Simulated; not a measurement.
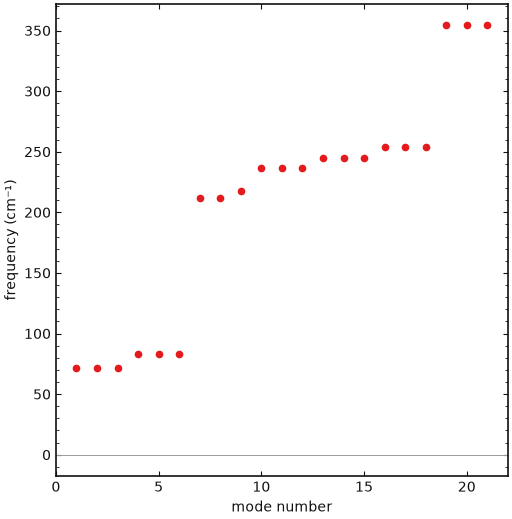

Plotted: zone-centre optical phonon frequencies (the three acoustic modes are left out).

Calculation: harmonic phonon frequencies at the zone centre with atoms at rest in the given cell, without the long-range term of polar modes, the three translations left out, imaginary frequencies are negative; plane waves with PAW datasets, Γ-centred k mesh. Level: PBEsol, no spin polarisation.

**For which of these solids was it computed?**
A. HfRh₃, Pm-3m (No. 221), 14.5 Å³/atom
B. AlGa₃As₄, P-43m (No. 215), 22.7 Å³/atom
C. HfIr₃, Pm-3m (No. 221), 15.4 Å³/atom

B, AlGa₃As₄: modes from 71.8 to 354.2 cm⁻¹. The others give: HfRh₃, modes from 141.5 to 220.9 cm⁻¹; HfIr₃, modes from 126.9 to 169.2 cm⁻¹.

For AlGa₃As₄, limits of the calculation: response not fully shown to be converged on the k mesh.

For HfIr₃, limits of the calculation: metal sensitive to the k mesh.

For HfRh₃, limits of the calculation: metal sensitive to the k mesh.

Cost: 3 timed runs behind this (PBEsol phonon) needed 5.3 to 15 min of wall time each, on 1 to 4 threads of Arm Neoverse V1 or Arm Neoverse V2. The hosts were shared with other jobs. The program was a development build.
